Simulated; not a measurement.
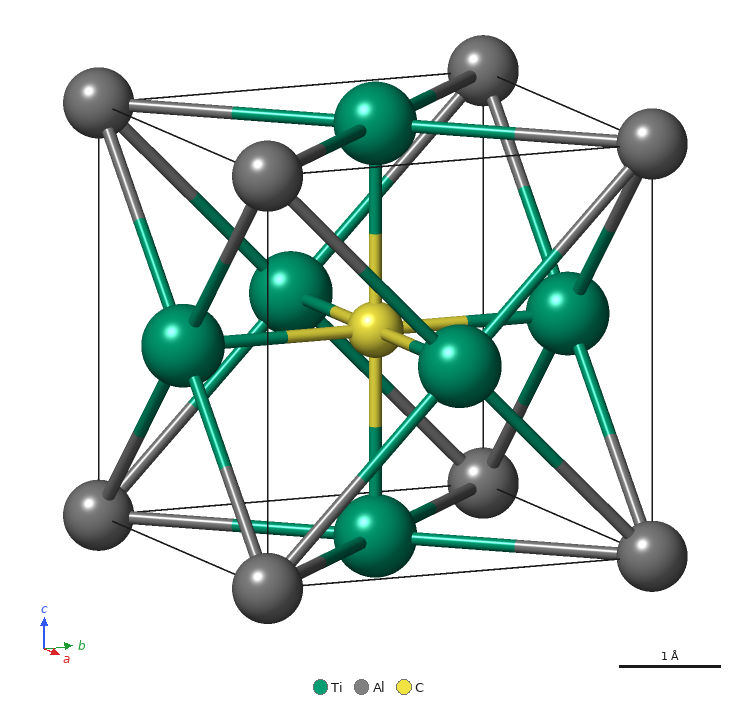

The crystal in a ball-and-stick representation, seen slightly off an axis. The lines enclose the conventional unit cell; boundary atoms appear with their images.

Ti$_{3}$AlC, cubic antiperovskite, space group Pm-3m (No. 221), a = 4.179 Å, b = 4.179 Å, c = 4.179 Å, α = 90.00°, β = 90.00°, γ = 90.00°. The structure was taken from a structure listed in the Materials Project. Earlier steps of the study may have refined or changed the cell and positions. It was run through an electronic-structure code as a DFT input.

This one geometry was computed with an electronic-structure code (DFT, plane waves, PAW) at three levels of theory: LDA, r2SCAN and PBE.

**Which level gives the highest pressure at this volume, and what does that say about its equilibrium volume?**

Highest: PBE (0.0 GPa), which points to the largest equilibrium volume. Lowest, with the smallest volume: LDA (-8.2 GPa). Levels within 0.5 GPa of each other can't be told apart.

**How does the band gap change with the level of theory?**

All levels give a metal.

**Collect the results in a table.**

| level | cutoff (eV) | k-mesh of the run's cell | gap (eV) | pressure (GPa) |
| --- | --- | --- | --- | --- |
| LDA | 420 | 8×8×8 | metal | -8.2 |
| r2SCAN | 500 | 8×8×8 | metal | -1.4 |
| PBE | 420 | 8×8×8 | metal | 0.0 |

Gaps are taken on the k-mesh, the band path or extra points of each run.

Wall-clock times with 5 atoms in the input: LDA single point, 33 s; PBE single point, 35 s; r2SCAN single point, 44 s. They ran on one thread of Intel Xeon 6975P-C (Granite Rapids). Launch command: `dft run input.yaml --threads 1 --pin off --max-ram 2560MiB --backend cpu --events-out ev --progress --plain --runs-dir out`. The times give a sense of scale, and aren't a controlled comparison. The hosts were shared with other jobs. The program was a development build.
